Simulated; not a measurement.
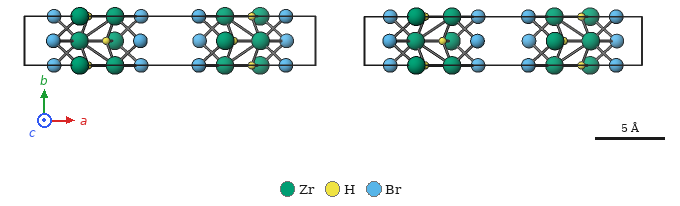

Two geometries of solid Zr2HBr2 (set up in C2/m), drawn at one scale. One is the start of a relaxation, the other its converged end. Style: ball-and-stick. Shown: the conventional cell (2 times the calculation's cell), along the c axis. Lengths and directions refer to the drawn axes.

These are results of DFT PBE, scalar-relativistic, plane waves, PAW, not measurements. Settings: plane-wave cutoff 420 eV; k-point mesh 8 × 8 × 6; occupations gaussian; smearing width 0.1 eV; no spin polarisation; cell and atoms relaxed; force threshold 0.02 eV/Å; at most 70 steps.

> Which geometry has the lower energy?

The left one is the relaxed one. The largest moves relative to the cell, 0.19 Å, are those of Br atoms. Largest moves by element: Br 0.19 Å, Zr 0.09 Å, H 0.02 Å. The volume changes by +5.2 %, with a 20.448 → 21.414 Å (+4.7 %), b 3.533 → 3.560 Å (+0.8 %), c 5.976 → 5.948 Å (−0.5 %), β 100.0° → 99.5°. Some distances before and after: Zr–Zr 3.181 → 3.142 Å, H–Zr 2.196 → 2.171 Å, Br–Zr 2.741 → 2.729 Å, Zr–Zr 3.468 → 3.458 Å. The space group stays C2/m (No. 12). After 5 accepted moves (7 points after the start) the energy has fallen by 2.8 meV per atom. The largest force component goes from 0.2 to 0.0041 eV/Å. Pressure: −0.32 GPa at the start and 0.02 GPa at the end. The line search rejected the trial step at point 1 of the run, counted from 0. The SCF was repeated once at an unchanged geometry on a basis and grid sized afresh for the cell, which shifted the energy by 0.3 meV per atom at most.

Run time: the PBE cell relaxation behind this (10 atoms in its input) took 3.3 min of wall time on 2 threads of Intel Xeon Platinum 8488C (Sapphire Rapids), with a peak memory of 1.1 GiB. The command was `dft run input.yaml --threads 2 --pin off --max-ram 5120MiB --backend cpu --events-out ev --progress --plain --runs-dir out`. The host was shared, so the time is rough. The program was a development build.
